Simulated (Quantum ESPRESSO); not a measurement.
Si: single-point calculation

System: Si (P6₃/mmc, 4 atoms in the cell).
Method: Kohn-Sham DFT of a periodic cell, PBE, SG15 PBE 1.2, no spin polarisation (Quantum ESPRESSO 7.5).

The structure derives from a Materials Project entry.

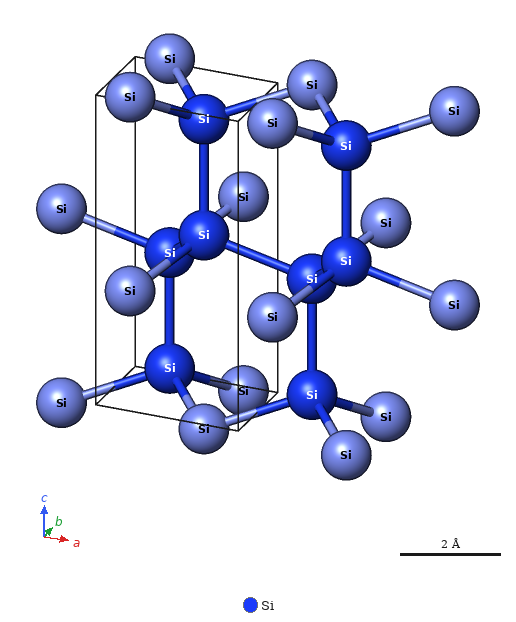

Fig. 1: The input geometry (ball-and-stick view of the cell of the calculation, repeated 2 × 1 × 1, seen slightly off an axis; neighbours outside the cell are drawn fainter). An atom can appear more than once, as a periodic image. Near neighbours in the periodic cell (some may lie outside the picture): Si has 4 Si at 2.35 to 2.37 Å.

The input
```
&CONTROL
  calculation = 'scf'
  prefix = 'pwscf'
  outdir = './tmp'
  pseudo_dir = './pseudo'
  tprnfor = .true.
  tstress = .true.
  disk_io = 'nowf'
/
&SYSTEM
  ibrav = 0
  nat = 4
  ntyp = 1
  ecutwfc = 40
  nbnd = 14
  occupations = 'smearing'
  smearing = 'fd'
  degauss = 0.00367493
/
&ELECTRONS
  conv_thr = 8d-10
  electron_maxstep = 120
  mixing_beta = 0.5
/
ATOMIC_SPECIES
Si    28.0850 Si_ONCV_PBE-1.2.upf
CELL_PARAMETERS angstrom
   3.8313174605    0.0000000000    0.0000000000
  -1.9156587303    3.3180182508    0.0000000000
   0.0000000000    0.0000000000    6.3326220002
ATOMIC_POSITIONS crystal
Si     0.6666666667    0.3333333333    0.9369905000
Si     0.3333333333    0.6666666667    0.4369905000
Si     0.6666666667    0.3333333333    0.5630095000
Si     0.3333333333    0.6666666667    0.0630095000
K_POINTS automatic
6 6 3 0 0 0
```

Hardware: 2 threads of AMD EPYC (Zen 3), 24 GiB of memory available, shared host.

Run as:
```bash
OMP_NUM_THREADS=1 mpirun -n 2 pw.x -nk 2 -in pw.in > pw.out
```

Log
```
This program is part of the open-source Quantum ESPRESSO suite
     for quantum simulation of materials; please cite
         "P. Giannozzi et al., J. Phys.:Condens. Matter 21 395502 (2009);
         "P. Giannozzi et al., J. Phys.:Condens. Matter 29 465901 (2017);
         "P. Giannozzi et al., J. Chem. Phys. 152 154105 (2020);
          URL
     in publications or presentations arising from this work. More details at

     Message from routine setup:
     using ibrav=0 with symmetry is DISCOURAGED, use correct ibrav instead

     K-points division:     npool     =       2
     Subspace diagonalization in iterative solution of the eigenvalue problem:
     a serial algorithm will be used

     G-vector sticks info
     --------------------
     sticks:   dense  smooth     PW     G-vecs:    dense   smooth      PW
     Sum         583     583    163                18583    18583    3021

     Using Slab Decomposition

     bravais-lattice index     =            0
     lattice parameter (alat)  =       7.2401  a.u.
     unit-cell volume          =     543.2592 (a.u.)^3
     number of atoms/cell      =            4
     number of atomic types    =            1
     number of electrons       =        16.00
     number of Kohn-Sham states=           14
     kinetic-energy cutoff     =      40.0000  Ry
     charge density cutoff     =     160.0000  Ry
     scf convergence threshold =      8.0E-10
     mixing beta               =       0.5000
     number of iterations used =            8  plain     mixing
     Exchange-correlation= PBE
                           (   1   4   3   4   0   0   0)

     celldm(1)=   7.240141  celldm(2)=   0.000000  celldm(3)=   0.000000
     celldm(4)=   0.000000  celldm(5)=   0.000000  celldm(6)=   0.000000

     crystal axes: (cart. coord. in units of alat)
               a(1) = (   1.000000   0.000000   0.000000 )
               a(2) = (  -0.500000   0.866025   0.000000 )
               a(3) = (   0.000000   0.000000   1.652858 )

     reciprocal axes: (cart. coord. in units 2 pi/alat)
               b(1) = (  1.000000  0.577350 -0.000000 )
               b(2) = (  0.000000  1.154701  0.000000 )
               b(3) = (  0.000000 -0.000000  0.605013 )

     PseudoPot. # 1 for Si read from file:
     Si_ONCV_PBE-1.2.upf
     Pseudo is Norm-conserving, Zval =  4.0
     Generated using ONCVPSP code by D. R. Hamann
     Using radial grid of  602 points,  4 beta functions with:
                l(1) =   0
                l(2) =   0
                l(3) =   1
                l(4) =   1

     atomic species   valence    mass     pseudopotential
     Si                4.00    28.08500     Si( 1.00)

     24 Sym. Ops., with inversion, found (12 have fractional translation)

   Cartesian axes

     site n.     atom                  positions (alat units)
         1        Si     tau(   1) = (   0.5000000   0.2886751   1.5487118  )
         2        Si     tau(   2) = (  -0.0000000   0.5773503   0.7222830  )
         3        Si     tau(   3) = (   0.5000000   0.2886751   0.9305745  )
         4        Si     tau(   4) = (  -0.0000000   0.5773503   0.1041457  )

     number of k points=    14  Fermi-Dirac smearing, width (Ry)=  0.0037
                       cart. coord. in units 2pi/alat
        k(    1) = (   0.0000000   0.0000000   0.0000000), wk =   0.0185185
        k(    2) = (   0.0000000   0.0000000   0.2016709), wk =   0.0370370
        k(    3) = (   0.0000000   0.1924501   0.0000000), wk =   0.1111111
        k(    4) = (   0.0000000   0.1924501   0.2016709), wk =   0.2222222
        k(    5) = (   0.0000000   0.3849002   0.0000000), wk =   0.1111111
        k(    6) = (   0.0000000   0.3849002   0.2016709), wk =   0.2222222
        k(    7) = (   0.0000000  -0.5773503   0.0000000), wk =   0.0555556
        k(    8) = (   0.0000000  -0.5773503   0.2016709), wk =   0.1111111
        k(    9) = (   0.1666667   0.2886751   0.0000000), wk =   0.1111111
        k(   10) = (   0.1666667   0.2886751   0.2016709), wk =   0.2222222
        k(   11) = (   0.1666667   0.4811252   0.0000000), wk =   0.2222222
        k(   12) = (   0.1666667   0.4811252   0.2016709), wk =   0.4444444
        k(   13) = (   0.3333333   0.5773503   0.0000000), wk =   0.0370370
        k(   14) = (   0.3333333   0.5773503   0.2016709), wk =   0.0740741

     Dense  grid:    18583 G-vectors     FFT dimensions: (  30,  30,  50)

     Initial potential from superposition of free atoms

     starting charge      15.8151, renormalised to      16.0000
     Starting wfcs are random

     Self-consistent Calculation

     iteration #  1     ecut=    40.00 Ry     beta= 0.50
     Davidson diagonalization with overlap
     ethr =  1.00E-02,  avg # of iterations =  8.4

     Threshold (ethr) on eigenvalues was too large:
     Diagonalizing with lowered threshold

     Davidson diagonalization with overlap
     ethr =  6.34E-04,  avg # of iterations =  2.4

     total energy              =     -31.52489832 Ry
     estimated scf accuracy    <       0.10554518 Ry

     iteration #  2     ecut=    40.00 Ry     beta= 0.50
     Davidson diagonalization with overlap
     ethr =  6.60E-04,  avg # of iterations =  1.0

     total energy              =     -31.52487625 Ry
     estimated scf accuracy    <       0.01829501 Ry

     iteration #  3     ecut=    40.00 Ry     beta= 0.50
     Davidson diagonalization with overlap
     ethr =  1.14E-04,  avg # of iterations =  3.1

     total energy              =     -31.52590623 Ry
     estimated scf accuracy    <       0.00029719 Ry

     iteration #  4     ecut=    40.00 Ry     beta= 0.50
     Davidson diagonalization with overlap
     ethr =  1.86E-06,  avg # of iterations = 11.0

     total energy              =     -31.52599625 Ry
     estimated scf accuracy    <       0.00000058 Ry

     iteration #  5     ecut=    40.00 Ry     beta= 0.50
     Davidson diagonalization with overlap
     ethr =  3.62E-09,  avg # of iterations =  3.7

     total energy              =     -31.52599759 Ry
     estimated scf accuracy    <       0.00000006 Ry

     iteration #  6     ecut=    40.00 Ry     beta= 0.50
     Davidson diagonalization with overlap
     ethr =  3.60E-10,  avg # of iterations =  2.1

     total energy              =     -31.52599761 Ry
     estimated scf accuracy    <       0.00000001 Ry

     iteration #  7     ecut=    40.00 Ry     beta= 0.50
     Davidson diagonalization with overlap
     ethr =  6.44E-11,  avg # of iterations =  2.1

     End of self-consistent calculation

          k = 0.0000 0.0000 0.0000 (  2311 PWs)   bands (ev):

    -5.7644  -3.4818  -0.7859   4.9165   4.9165   6.0786   6.4308   6.4308
     7.4384   8.4257   8.4257   8.7632   9.9058  10.5873

          k = 0.0000 0.0000 0.2017 (  2352 PWs)   bands (ev):

    -5.4084  -4.4102   0.8126   3.7175   5.1891   5.1891   5.8965   5.8965
     7.7967   8.7314   8.9334   8.9334   9.9161   9.9161

          k = 0.0000 0.1925 0.0000 (  2337 PWs)   bands (ev):

    -5.4432  -3.1532  -0.6411   3.0412   4.3714   4.5783   5.5991   5.9343
     7.7619   9.0680   9.2188   9.6926   9.8660  11.0587

          k = 0.0000 0.1925 0.2017 (  2325 PWs)   bands (ev):

    -5.0886  -4.0922   0.8809   3.2464   3.4495   4.6542   4.6958   5.3891
     7.9286   8.9656   9.6150   9.8782  10.3275  11.0045

          k = 0.0000 0.3849 0.0000 (  2306 PWs)   bands (ev):

    -4.5268  -2.2072  -0.9263   1.5340   2.0336   3.6559   4.3679   5.2582
     7.1475   9.0679   9.6368   9.6446   9.9401  12.6140

          k = 0.0000 0.3849 0.2017 (  2326 PWs)   bands (ev):

    -4.1798  -3.2010  -0.0414   1.1364   2.5889   3.9461   4.5364   4.7010
     7.1123   8.1199   8.4686  10.2952  10.7886  12.7911

          k = 0.0000-0.5774 0.0000 (  2316 PWs)   bands (ev):

    -3.5824  -2.0086  -1.2004   0.4553   1.7734   3.3843   3.4473   4.9978
     6.8305   8.7539   9.4036   9.5293  10.8375  12.4701

          k = 0.0000-0.5774 0.2017 (  2324 PWs)   bands (ev):

    -3.2619  -2.4403  -1.1771  -0.3269   3.0324   3.6765   4.2946   4.4367
     7.1829   7.2297   8.4988   9.0623  10.7760  12.8444

          k = 0.1667 0.2887 0.0000 (  2303 PWs)   bands (ev):

    -4.8191  -2.5110  -0.6533   1.9201   2.8832   3.0645   4.8287   4.9107
     8.6072   9.0525   9.6614   9.8615  10.7641  11.0201

          k = 0.1667 0.2887 0.2017 (  2323 PWs)   bands (ev):

    -4.4688  -3.4806   0.4800   1.8951   2.7166   3.4082   4.2181   4.6612
     8.2490   9.2889   9.7955   9.8908  10.6042  10.8871

          k = 0.1667 0.4811 0.0000 (  2326 PWs)   bands (ev):

    -3.7088  -1.6575  -1.3455   0.9402   1.7477   2.3853   3.7168   3.9901
     8.0120   8.7959  10.6182  10.7419  10.7915  12.4227

          k = 0.1667 0.4811 0.2017 (  2316 PWs)   bands (ev):

    -3.3807  -2.4896  -0.8513   0.1124   2.4148   3.2413   3.3531   4.5037
     7.8422   9.0563   9.1468   9.8187  10.1081  12.3700

          k = 0.3333 0.5774 0.0000 (  2337 PWs)   bands (ev):

    -2.6149  -2.6149  -0.1543  -0.1543   1.2560   2.8564   2.8564   3.1067
     7.2503  11.7930  11.7930  11.7935  12.0184  12.0187

          k = 0.3333 0.5774 0.2017 (  2316 PWs)   bands (ev):

    -2.4168  -2.4168  -0.7860  -0.7860   1.5772   2.4341   3.9844   3.9844
     8.6521   8.6521   8.6582  11.4399  12.3635  12.3640

     the Fermi energy is     6.6198 ev

!    total energy              =     -31.52599761 Ry
     estimated scf accuracy    <          7.2E-11 Ry
     smearing contrib. (-TS)   =      -0.00003080 Ry
     internal energy E=F+TS    =     -31.52596681 Ry

     The total energy is F=E-TS. E is the sum of the following terms:
     one-electron contribution =       9.32666330 Ry
     hartree contribution      =       2.26034247 Ry
     xc contribution           =      -9.62281890 Ry
     ewald contribution        =     -33.49015368 Ry

     convergence has been achieved in   7 iterations

     Forces acting on atoms (cartesian axes, Ry/au):

     atom    1 type  1   force =     0.00000000    0.00000000    0.00033661
     atom    2 type  1   force =    -0.00000000   -0.00000000    0.00033661
     atom    3 type  1   force =     0.00000000    0.00000000   -0.00033661
     atom    4 type  1   force =    -0.00000000   -0.00000000   -0.00033661

     Total force =     0.000673     Total SCF correction =     0.000001

     Computing stress (Cartesian axis) and pressure

          total   stress  (Ry/bohr**3)                   (kbar)     P=       18.35
   0.00012676   0.00000000   0.00000000           18.65        0.00        0.00
   0.00000000   0.00012676   0.00000000            0.00       18.65        0.00
   0.00000000   0.00000000   0.00012062            0.00        0.00       17.74

=------------------------------------------------------------------------------=
   JOB DONE.
=------------------------------------------------------------------------------=
```

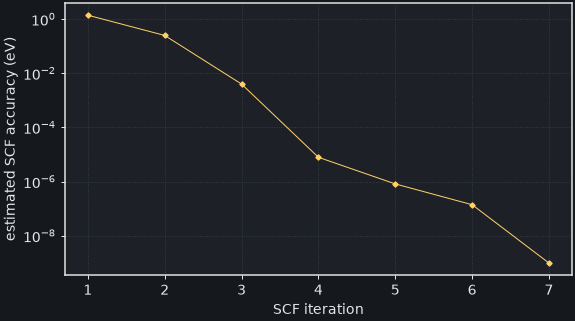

Fig. 2: Convergence of the self-consistent field: estimated SCF accuracy against the iteration. The field takes 7 iterations in all.

Results in brief

| quantity | value |
| --- | --- |
| outcome | converged |
| space group (tolerance 0.01 Å) | P6₃/mmc (194) |
| electrons treated | 16 |
| free energy | −428.9330 eV |
| gap on the k-point mesh | 0.40 eV |
| pressure | 1.83 GPa |
| largest force (length of the vector) | 0.009 eV/Å |
| wall time | 3.2 s (CPU time 6 s) |
| peak memory | 0.12 GiB |
